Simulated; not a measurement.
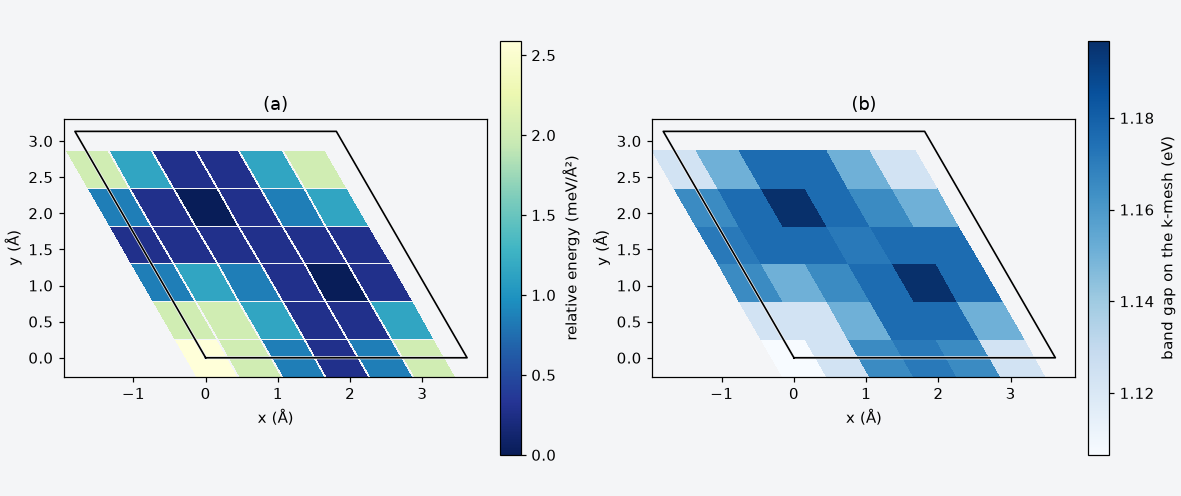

A bilayer of two HfS₂ sheets (1T type), the upper one turned by 180 degrees about the normal (6 atoms in the cell). The upper layer of a bilayer is slid over the lower one; relaxed at each slide: nothing; the origin of the map has S4 above S3; the distance between the facing planes is held at 3.44 Å. Places are given modulo a cell vector. The map is drawn in real space over the plane of the slide. The grid has 6 × 6 points; 7 points were computed and 29 follow by symmetry. Energies: meV/Å², counted from the lowest grid point. At a held distance the lowest stacking need not be the one that binds best once the distance relaxes. The calculation used DFT PBE+D3(BJ), scalar-relativistic, plane waves, PAW. Settings: cutoff 420 eV, k-mesh 9×9×1, gaussian smearing 0.05 eV, no spin polarisation.

Panel (a) is the energy and panel (b) the computed band gap on the k-mesh on the same grid.

The picture shows one coloured cell a grid point, the outline of one cell of the plane.

### How does the band gap on the k-mesh vary over the map, and what is it at the lowest grid point?

It runs from 1.11 eV at (0/6, 0/6) of the cell vectors to 1.20 eV at (2/6, 4/6) of the cell vectors. At the lowest grid point, (2/6, 4/6) of the cell vectors, it is 1.20 eV.

PAW datasets: the set soft_1.

Run time: the run behind this (6 atoms in its input) took 5.4 min of wall time on one thread of Arm Neoverse V1. Command: `dft run input.yaml --threads 1 --pin off --max-ram 3072MiB --backend cpu --events-out ev --progress --plain --runs-dir out`. The host was shared, so the time is rough. The program was a development build.
